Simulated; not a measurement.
# Calculations on Al8CrGa7N16 and related structures

**1. Relaxation**

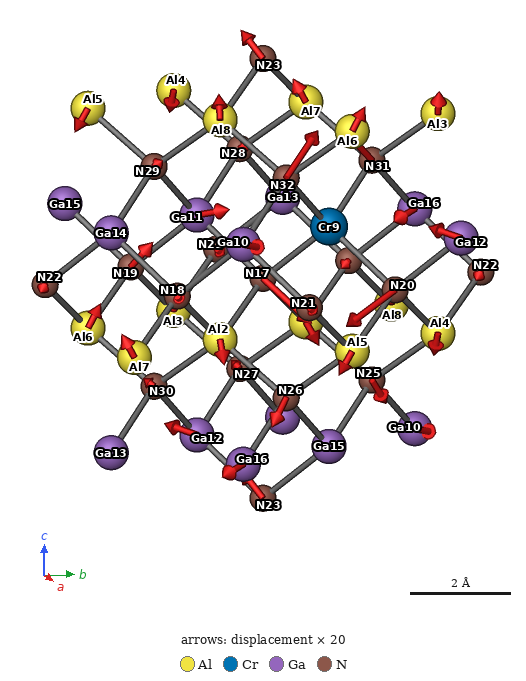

A relaxation of a defect cell of composition Al₈CrGa₇N₁₆ (coarse preliminary run). The starting structure is drawn; red arrows show the displacements, magnified 20 times.

A ball-and-stick model of the atoms within 5.0 Å of the atom that moves most (axes of the conventional cell (2 times the calculation's cell)), seen slightly off an axis. Lengths and directions refer to the drawn axes.

Case: Cr on a Ga site (a), charge +0, atoms relaxed at the host's cell.

These are results of DFT PBE, scalar-relativistic, plane waves, PAW, not measurements. Settings: plane-wave cutoff 420 eV; k-point mesh 1 × 1 × 1; occupations gaussian; smearing width 0.01 eV; collinear spin; atoms relaxed in a fixed cell; force threshold 0.025 eV/Å; at most 45 steps.

Which element moves most?

Answer. Nitrogen: up to 0.073 Å, against 0.041 Å for gallium.

What did the optimiser do to the structure, and how much energy did it gain?

Answer. The largest moves, 0.073 Å, are those of N atoms. By element the largest moves are N 0.073 Å, Ga 0.041 Å, Al 0.029 Å. Cr stays in place. The cell stays as it was. Near-neighbour distances that change, for instance: Ga–N 1.968 → 2.014 Å, Cr–N 1.968 → 1.947 Å, Al–N 1.908 → 1.901 Å. Bond angles that change, for instance: N–Cr–N 107.2° → 103.1°, Cr–N–Ga 107.2° → 104.3°, N–Cr–N 110.6° → 112.7°. After 3 geometry steps the energy has fallen by 0.125 eV per cell of the calculation. The largest force component goes from 0.69 to 0.019 eV/Å. Cost: 24 s on 4 threads of Arm Neoverse N1 (shared host), peak memory 0.71 GiB.

Limits of the set-up: the periodic images lie only 7.8 Å apart, so the values are limited by the cell's size.

**2. Relaxation**

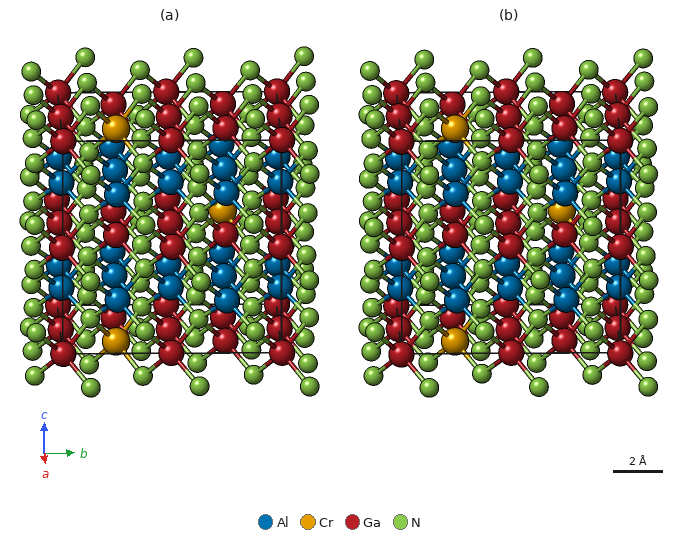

The structure of a defect cell of composition Al$_{8}$CrGa$_{7}$N$_{16}$ (cell charge +1) (coarse preliminary run) before (left) and after (right) a relaxation, at one scale.

Style: ball-and-stick. Shown: the conventional cell (2 times the calculation's cell), from a free direction. Lengths and directions refer to the drawn axes.

Case: Cr on a Ga site (a), charge +1, atoms relaxed at the host's cell.

All numbers below come from DFT PBE, scalar-relativistic, plane waves, PAW.

Input
```yaml
crystal:
  lattice:
    - [-6.3365469572, 0.0, -4.4631407452]
    - [6.3365469572, 0.0, -4.4631407452]
    - [0.0, -6.3365469572, 4.4631407452]
  atoms:
    - { symbol: Al, position: [1.0012622886, 0.7529707873, 0.2486390135] }
    - { symbol: Al, position: [0.2526232751, 0.0043317738, 0.7513609865] }
    - { symbol: Al, position: [0.2473767249, 0.4987377114, 0.2517084987] }
    - { symbol: Al, position: [0.7529707873, 0.0012622886, 0.2486390135] }
    - { symbol: Al, position: [1.0043317738, 0.2526232751, 0.7513609865] }
    - { symbol: Al, position: [0.4956682262, 0.7470292127, 0.7482915013] }
    - { symbol: Al, position: [0.4987377114, 0.2473767249, 0.2517084987] }
    - { symbol: Al, position: [0.7470292127, 0.4956682262, 0.7482915013] }
    - { symbol: Cr, position: [0.75, 0.75, 0.5], spin: 3.0 }
    - { symbol: Ga, position: [-0.0021639789, -0.0021639789, -0.0063027743] }
    - { symbol: Ga, position: [-0.0041387954, 0.5021639789, 0.5] }
    - { symbol: Ga, position: [0.5021639789, -0.0041387954, 0.5] }
    - { symbol: Ga, position: [0.75, 0.25, 0.0] }
    - { symbol: Ga, position: [0.25, 0.75, 0.0] }
    - { symbol: Ga, position: [0.25, 0.25, 0.5] }
    - { symbol: Ga, position: [0.5041387954, 0.5041387954, 0.0063027743] }
    - { symbol: "N", position: [0.0058806662, 0.765223858, 0.5] }
    - { symbol: "N", position: [0.2558994043, 0.0055916554, -0.0019163995] }
    - { symbol: "N", position: [0.2506499658, 0.5049087647, 0.5] }
    - { symbol: "N", position: [0.765223858, 0.0058806662, 0.5] }
    - { symbol: "N", position: [0.0055916554, 0.2558994043, -0.0019163995] }
    - { symbol: "N", position: [0.5075080549, 0.7578158038, 0.0019163995] }
    - { symbol: "N", position: [0.5049087647, 0.2506499658, 0.5] }
    - { symbol: "N", position: [0.7578158038, 0.5075080549, 0.0019163995] }
    - { symbol: "N", position: [0.9950912353, 0.9950912353, 0.2457412011] }
    - { symbol: "N", position: [0.2493500342, 0.2493500342, 0.7542587989] }
    - { symbol: "N", position: [0.2441005957, 0.7421841962, 0.2496922511] }
    - { symbol: "N", position: [0.7421841962, 0.2441005957, 0.2496922511] }
    - { symbol: "N", position: [0.9924919451, 0.4944083446, 0.7503077489] }
    - { symbol: "N", position: [0.4944083446, 0.9924919451, 0.7503077489] }
    - { symbol: "N", position: [0.4941193338, 0.4941193338, 0.2593431917] }
    - { symbol: "N", position: [0.734776142, 0.734776142, 0.7406568083] }
  host:
    lattice:
      - [3.1682734786, 0.0, 0.0]
      - [0.0, 3.1682734786, 0.0]
      - [0.0, 0.0, 4.4631407452]
    atoms:
      - { symbol: Al, position: [0.5, 0.5, 0.5] }
      - { symbol: Ga, position: [0.0, 0.0, 0.0] }
      - { symbol: "N", position: [0.5, 0.0, 0.7382749166] }
      - { symbol: "N", position: [0.0, 0.5, 0.2617250834] }
total_charge: 1
basis:
  ecutwfc: 420
  xc_grid: 2
kpoints:
  mp_grid: { grid: [1, 1, 1], shift: [0.0, 0.0, 0.0] }
hamiltonian:
  xc: pbe
scf:
  occupations: { method: gaussian, width: 0.01 }
output:
  forces: true
  stress: false
  eigenvalues: true
  populations: true
  charged_corrections:
    defect_position: [0.75, 0.75, 0.5]
    epsilon: [[9.6244, 0.0, 0.0], [0.0, 9.6244, 0.0], [0.0, 0.0, 9.6691]]
magnetization:
  spin_polarized: true
relax:
  adjacent_minimum: "off"
  f_tol: 0.025
  max_steps: 45
```

Run as
```bash
dft run input.yaml --threads 4 --pin off --max-ram 8192MiB --backend cpu --events-out ev --progress --plain --runs-dir out
```

What changed between the two?

Answer. Over 4 geometry steps the energy falls by 0.338 eV per cell of the calculation. The largest force component goes from 1.4 to 0.014 eV/Å. The largest moves, 0.094 Å, are those of N17, N20, N31 and N32. N20 goes along +c. By element the largest moves are N 0.094 Å, Ga 0.056 Å, Al 0.027 Å. Cr stays in place. The cell stays as it was. Among the contacts that change: Cr9–N17 1.947 → 1.885 Å, Al1–N17 1.906 → 1.958 Å, Ga10–N18 1.969 → 1.958 Å, Al1–N27 1.909 → 1.902 Å. Among the angles between lasting bonds that change: Cr9–N31–Ga16 104.3° → 109.3°, N17–Cr9–N20 103.1° → 107.4°, Al3–N31–Al7 113.3° → 110.3°.

Limits of the set-up: the periodic images lie only 7.8 Å apart, so the values are limited by the cell's size; the cell is charged, on a uniform background, and energies carry no finite-size correction.

**3. Defect**

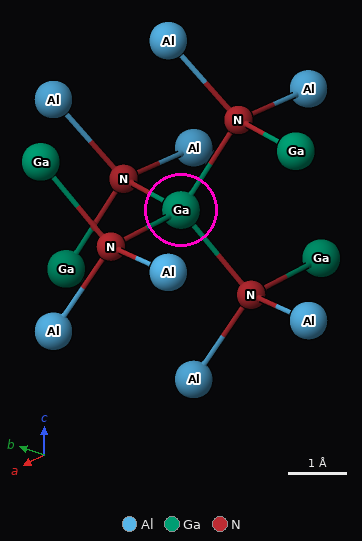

Perfect AlGaN$_{2}$. A ball-and-stick model of the atoms within 3.3 Å of one point, seen from a free direction.

All numbers below come from an electronic-structure code, DFT PBE, scalar-relativistic, plane waves, PAW. Set-up: plane-wave cutoff 420 eV; k-point mesh 3 × 3 × 3; occupations gaussian; smearing width 0.01 eV; collinear spin. The cell is small and the k-mesh coarse, so the numbers are rough. A uniform background neutralises the charged cell. The axes drawn are those of the host's conventional cell.

A gallium atom is replaced by chromium at the ringed place, in charge state +1. The supercell has 16 sites, and the atoms are relaxed at the host's cell.

### How do the neighbours respond?

In the host the Ga atom has 4 N at 1.97 Å; the Cr atom ends with 4 N at 1.90 Å. Of the host's atoms, a nitrogen atom moves furthest from its site, by 0.06 Å. The cell's net moment is 2.00 μB.

The relaxed defect, seen from the same direction:

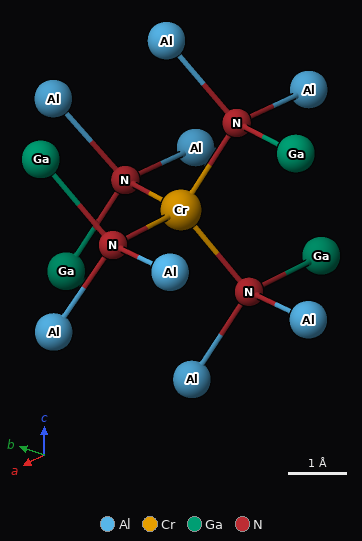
